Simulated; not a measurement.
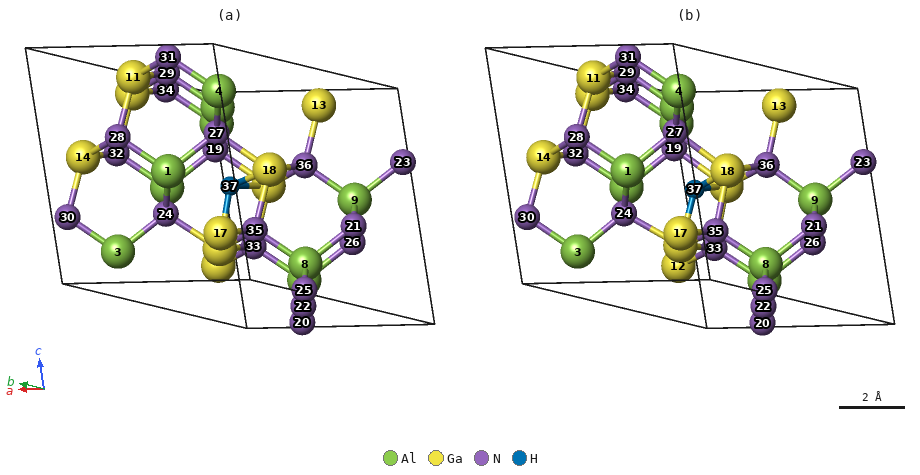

The structure of a defect cell of composition Al9Ga9HN18 (cell charge −1) before (left) and after (right) a relaxation, at one scale.

Style: ball-and-stick. Shown: the cell of the calculation (origin shifted), from a free direction.

Case: H interstitial, charge -1, atoms relaxed at the host's cell.

The calculation used an electronic-structure code, DFT PBE, scalar-relativistic, plane waves, PAW. Settings: plane-wave cutoff 420 eV; k-point mesh 3 × 3 × 3; occupations gaussian; smearing width 0.01 eV; no spin polarisation; atoms relaxed in a fixed cell; force threshold 0.025 eV/Å; at most 45 steps.

**Describe what moved and what it gained.**

The atom that moves furthest is the H atom (0.18 Å along [−1 −1 −1]). By element the largest moves are H 0.18 Å, Ga 0.11 Å, N 0.07 Å, Al 0.03 Å. The cell doesn't change. Some distances before and after: Ga–H 2.007 → 1.826 Å, Ga–N 1.957 → 2.029 Å, Al–N 1.911 → 1.880 Å, Al–N 1.898 → 1.868 Å. Among the angles between lasting bonds that change: Ga–N–Ga 106.5° → 97.2°, N–Ga–N 107.8° → 103.2°, N–Ga–N 111.2° → 115.1°. Over 4 geometry steps the energy falls by 0.654 eV per cell of the calculation. Largest force component: 1.8 eV/Å at the start, 0.016 eV/Å at the end. The run took 2.2 min on 4 threads of Intel(R) Xeon(R) Platinum 8488C (Sapphire Rapids) (shared host), peak memory 1.7 GiB.

Limits of the set-up: the periodic images lie only 7.5 Å apart, so the values are limited by the cell's size; the cell is charged, on a uniform background, and energies carry no finite-size correction.
